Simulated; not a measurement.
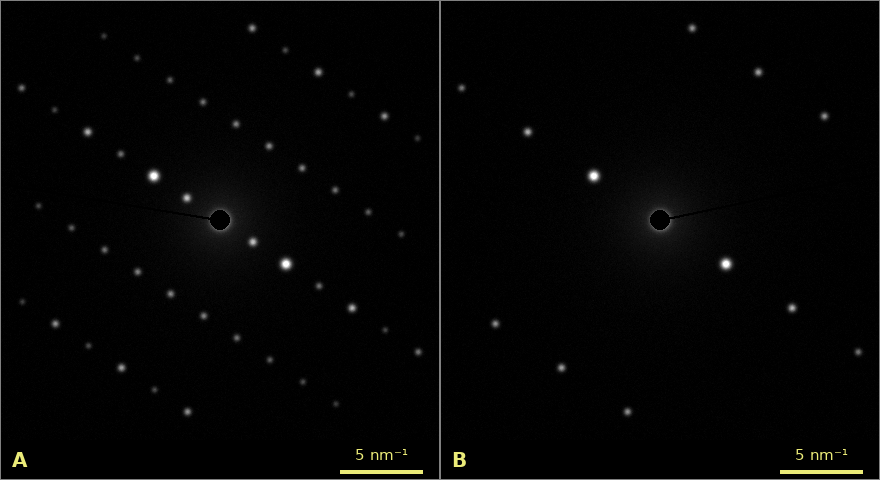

Two kinematic electron diffraction simulations (120 kV, B = 0.5 Å²) along [210] of ZrAl3, space group Pm-3m (No. 221), a = 4.10 Å. In one, Zr and Al are ordered as in the structure; in the other they share their sites at random (average scattering factor, positions unchanged, diffuse scattering left out). Structure: coordinates from a relaxation with the program, DFT PBE, scalar-relativistic, plane waves, PAW.

Which pattern belongs to the ordered crystal, and which reflections tell?

A is ordered. It has superlattice reflections such as 0 0 1, 1 -2 0, 1 -2 -1, 1 -2 1 (d = 4.10 Å for the first), whose structure factor is proportional to f(Zr) − f(Al); they vanish when the two elements are mixed, because the mixed crystal has a smaller primitive cell, and only the fundamental reflections remain.

The PBE cell relaxation behind this (4 atoms in its input) took 14 s (wall time) on one thread (processor not recorded). The program was a development build.
